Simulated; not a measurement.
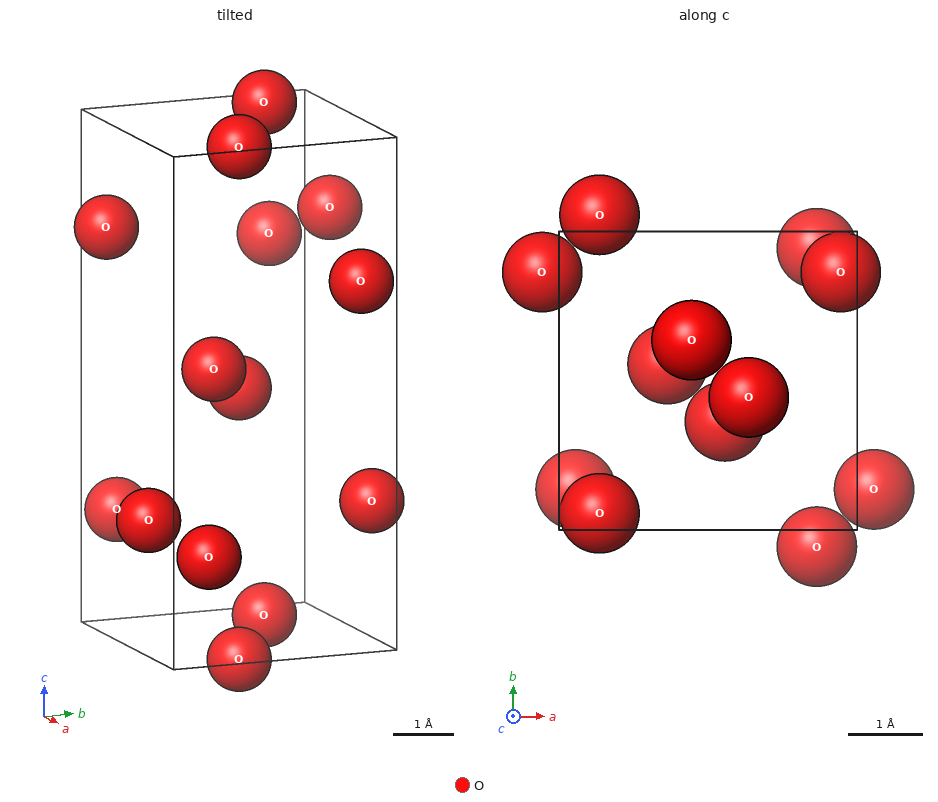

Structure drawing (spheres-only), viewed slightly off an axis and along the c axis. Thin lines show the conventional unit cell, with boundary atoms drawn in all their periodic places.

Question: How many atoms belong to the cell?

Answer: 8 (oxygen), counting shared atoms by their share.

Question: Give the crystal system and centring.

Answer: Primitive tetragonal.

Question: Which space group does it belong to?

Answer: P4_12_12 (No. 92), with O on 8b.

Origin of the cell: a structure listed in the Materials Project. Earlier steps of the study may have refined or changed the cell and positions. It went into a calculation with the program.

At this level of theory the cell isn't at rest (stretched, at -5 GPa and force components up to 0.7 eV/Å), so its distances can differ from those at equilibrium, the more so the softer the solid.

The r2SCAN single point behind this (8 atoms in its input) took 6 s on one thread (processor not recorded). The program was a development build.
